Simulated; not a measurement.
# Calculations on Ni3Ge

**1. Vibrations**

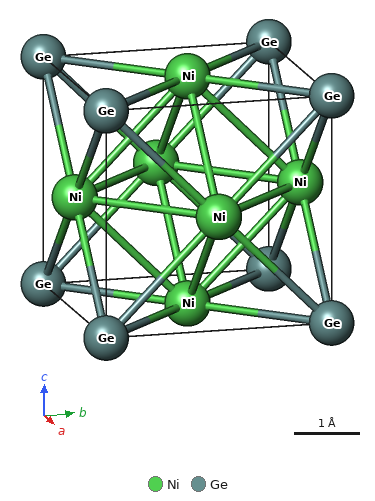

Phonons of solid Ni₃Ge at 1.02 times its rest volume, space group Pm-3m (No. 221), at the zone centre. A ball-and-stick model of the cell of the calculation, seen slightly off an axis.

Level of theory: DFT PBE, scalar-relativistic, plane waves, PAW.

Input
```yaml
crystal:
  lattice:
    - [3.6041448288, 0.0, 0.0]
    - [0.0, 3.6041448288, 0.0]
    - [0.0, 0.0, 3.6041448288]
  atoms:
    - { symbol: Ni, position: [0.5, 0.0, 0.5] }
    - { symbol: Ni, position: [0.0, 0.5, 0.5] }
    - { symbol: Ni, position: [0.5, 0.5, 0.0] }
    - { symbol: Ge, position: [0.0, 0.0, 0.0] }
basis:
  ecutwfc: 420
kpoints:
  mp_grid: { grid: [12, 12, 12] }
hamiltonian:
  xc: pbe
scf:
  occupations: { method: fermi_dirac, width: 0.15 }
output:
  eigenvalues: true
phonons:
  method: dfpt
  eigenvectors: true
```

Command:
```bash
dft run input.yaml --threads 2 --pin off --max-ram 7168MiB --backend cpu --events-out ev --progress --plain --runs-dir out
```

The frequencies depend somewhat on the k-mesh and the smearing.

Q: Which optical modes does it have, at what frequencies, and is it stable there?

A: The calculation's cell holds 4 atoms, so there are 9 optical modes, in 3 levels. The optical modes span 2T₁u + T₂u. No level is unstable.

```tsv
level	symmetry	frequency (cm⁻¹)	activity
1	T₁u	153	infrared-active
2	T₂u	172	silent
3	T₁u	266	infrared-active
```

In this calculation the crystal has no gap, so free carriers would screen its infrared response.

The displacement patterns (one member of each degenerate set):

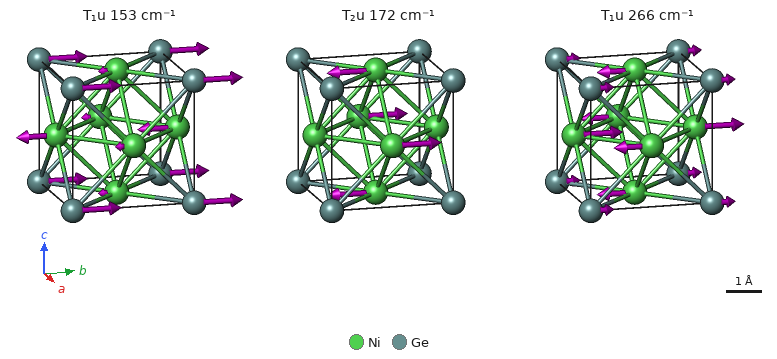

**2. One mode**

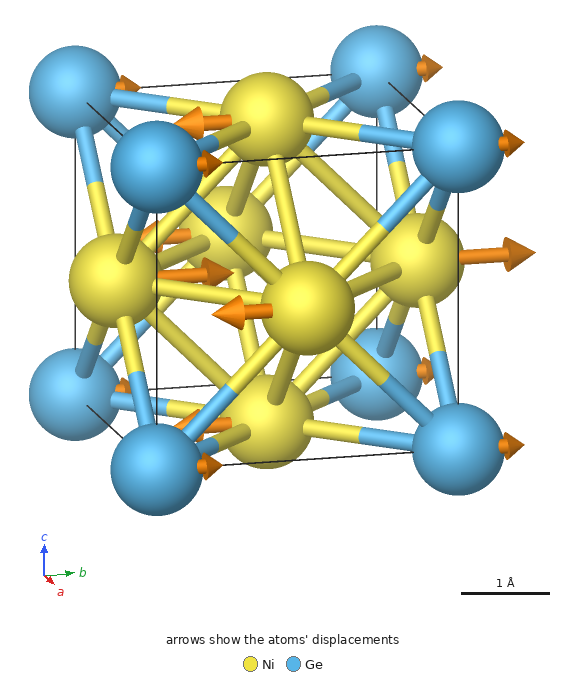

One vibrational mode of solid Ni$_{3}$Ge at the zone centre. The orange arrows are the displacements of the atoms (eigenvector over the root of the mass), of arbitrary overall length and sign. Style: ball-and-stick. Shown: the cell of the calculation, slightly off an axis.

Level of theory: DFT PBE, scalar-relativistic, plane waves, PAW. Set-up: plane-wave cutoff 420 eV; k-point mesh 12 × 12 × 12; occupations fermi dirac; smearing width 0.15 eV; no spin polarisation.

The frequencies depend somewhat on the k-mesh and the smearing.

Q: Give the symmetry, activity and frequency of this mode.

A: This is the T₁u mode (triply degenerate; one member of the set is drawn) at 278 cm⁻¹, the highest optical level, infrared-active by symmetry. All motion is along b; the kinetic energy is shared as Ni 92 %, Ge 8 %. In this calculation the crystal has no gap, so free carriers would screen its infrared response.

**3. One mode**

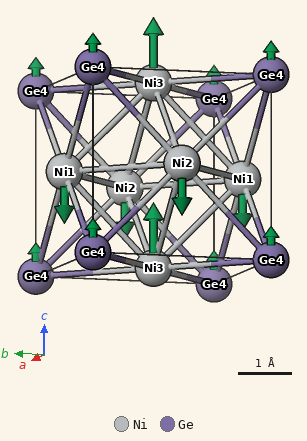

One vibrational mode of solid Ni$_{3}$Ge at 0.98 times its rest volume at the zone centre. The green arrows are the displacements of the atoms (eigenvector over the root of the mass), of arbitrary overall length and sign. Style: ball-and-stick. Shown: the cell of the calculation, from a free direction.

Theory: DFT PBE, scalar-relativistic, plane waves, PAW.

The input:
```yaml
crystal:
  lattice:
    - [3.5564021897, 0.0, 0.0]
    - [0.0, 3.5564021897, 0.0]
    - [0.0, 0.0, 3.5564021897]
  atoms:
    - { symbol: Ni, position: [0.5, 0.0, 0.5] }
    - { symbol: Ni, position: [0.0, 0.5, 0.5] }
    - { symbol: Ni, position: [0.5, 0.5, 0.0] }
    - { symbol: Ge, position: [0.0, 0.0, 0.0] }
basis:
  ecutwfc: 420
kpoints:
  mp_grid: { grid: [12, 12, 12] }
hamiltonian:
  xc: pbe
scf:
  occupations: { method: fermi_dirac, width: 0.15 }
output:
  eigenvalues: true
phonons:
  method: dfpt
  eigenvectors: true
```

Command:
```bash
dft run input.yaml --threads 2 --pin off --max-ram 7168MiB --backend cpu --events-out ev --progress --plain --runs-dir out
```

The frequencies depend somewhat on the k-mesh and the smearing.

Give the symmetry, activity and frequency of this mode.

Answer. This is the T₁u mode (triply degenerate; one member of the set is drawn) at 291 cm⁻¹, the highest optical level, infrared-active by symmetry. All motion is along c; the kinetic energy is shared as Ni 92 %, Ge 8 %. In this calculation the crystal has no gap, so free carriers would screen its infrared response.

**4. Softest mode**

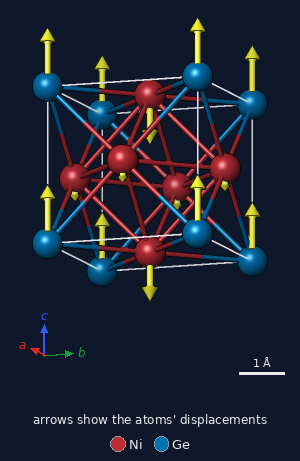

The lowest optical mode of a crystal of Ni$_{3}$Ge relaxed at 2 GPa, space group Pm-3m (No. 221), at the zone centre. The yellow arrows are the displacements of the atoms (eigenvector over the root of the mass), of arbitrary overall length and sign. Style: ball-and-stick. Shown: the cell of the calculation, from a free direction.

Theory: DFT PBE, scalar-relativistic, plane waves, PAW. Settings: plane-wave cutoff 420 eV; k-point mesh 12 × 12 × 12; occupations fermi dirac; smearing width 0.15 eV; target pressure 2 GPa; no spin polarisation.

The frequencies depend somewhat on the k-mesh and the smearing.

Is the structure stable against all modes at this point?

Yes: this softest mode has a real frequency, and so have all others here. That speaks for this wave vector alone: the rest of the zone isn't judged here. This is the T₁u mode (triply degenerate; one member of the set is drawn) at 4.95 THz, the lowest optical level, infrared-active by symmetry. All motion is along c; the kinetic energy is shared as Ge 63 %, Ni 37 %. In this calculation the crystal has no gap, so free carriers would screen its infrared response.

**5. Softest mode**

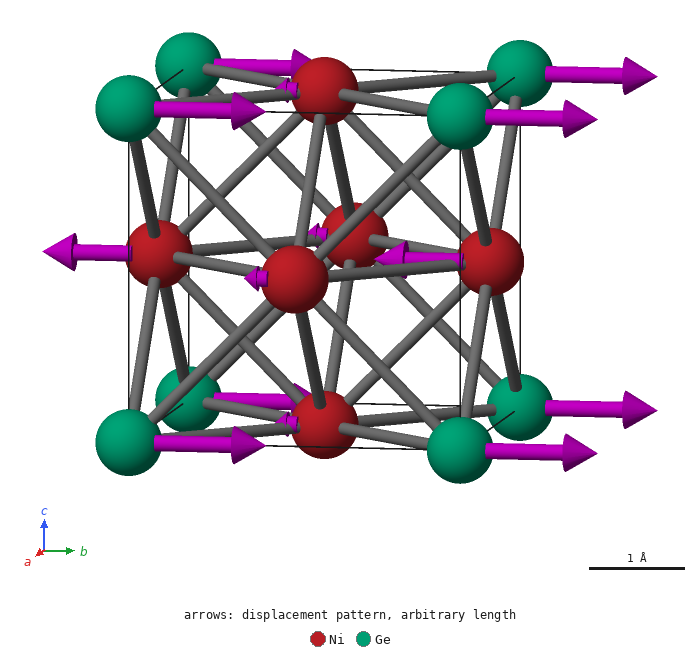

The lowest optical mode of solid Ni3Ge relaxed at 6 GPa, space group Pm-3m (No. 221), at the zone centre. The purple arrows give the relative displacements of the atoms. Style: ball-and-stick. Shown: the cell of the calculation, slightly off an axis.

Method: DFT PBE, scalar-relativistic, plane waves, PAW.

Input
```yaml
crystal:
  lattice:
    - [3.5451144848, 0.0, 0.0]
    - [0.0, 3.5451144848, 0.0]
    - [0.0, 0.0, 3.5451144848]
  atoms:
    - { symbol: Ni, position: [0.5, 0.0, 0.5] }
    - { symbol: Ni, position: [0.0, 0.5, 0.5] }
    - { symbol: Ni, position: [0.5, 0.5, 0.0] }
    - { symbol: Ge, position: [0.0, 0.0, 0.0] }
basis:
  ecutwfc: 420
kpoints:
  mp_grid: { grid: [12, 12, 12] }
hamiltonian:
  xc: pbe
scf:
  occupations: { method: fermi_dirac, width: 0.15 }
output:
  eigenvalues: true
phonons:
  method: dfpt
  eigenvectors: true
```

Command:
```bash
dft run input.yaml --threads 2 --pin off --max-ram 7168MiB --backend cpu --events-out ev --progress --plain --runs-dir out
```

The frequencies depend somewhat on the k-mesh and the smearing.

### Is the structure stable against all modes at this point?

Yes: this softest mode has a real frequency, and so have all others here. That speaks for this wave vector alone: the rest of the zone isn't judged here. This is the T₁u mode (triply degenerate; one member of the set is drawn) at 173 cm⁻¹, the lowest optical level, infrared-active by symmetry. All motion is along b; the kinetic energy is shared as Ge 62 %, Ni 38 %. In this calculation the crystal has no gap, so free carriers would screen its infrared response.

Cost: 5 timed runs behind this (PBE phonon) took 2.2 to 2.6 min of wall time each (median 2.3 min), on 2 threads of Arm Neoverse V2. The hosts were shared, so the times are rough. The program was a development build.
